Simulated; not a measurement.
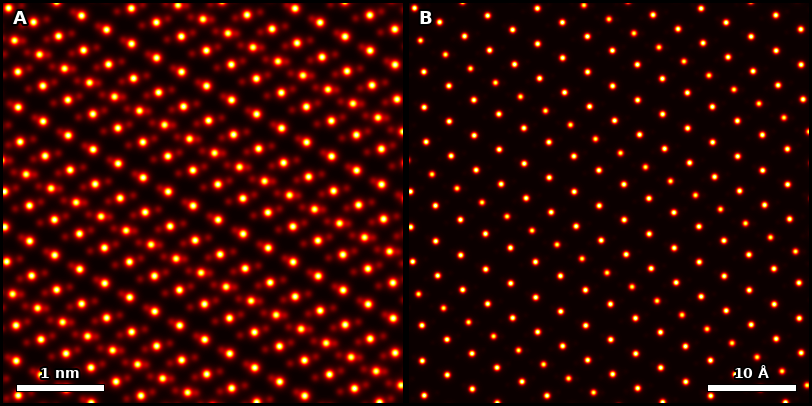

Two simulated images of the same area of TaBi3O7 (Cm, No. 8) along [110], with a probe of 0.53 Å. One is incoherent Z contrast (Z^1.7 per atom), the other the projected potential of neutral atoms blurred by the probe (iDPC-like, thin sample). Brightness is counted from the darkest point of the image. Structure used: the end point of a relaxation with DFT PBE, scalar-relativistic, plane waves, PAW.

Which panel is which, and how can one tell?

B is the Z-contrast image and A the potential image. The columns of 1 O per repeat reach about 2 % of the brightest peak (1 Bi) in B but about 20 % in A, mainly since the potential grows much more slowly with atomic number. The O columns show clearly in A alone.

The PBE cell relaxation behind this (11 atoms in its input) needed 13 min of wall time on one thread of Intel Xeon Platinum 8488C (Sapphire Rapids), with a peak memory of 0.68 GiB. The host was shared, so the time is rough. The program was a development build.
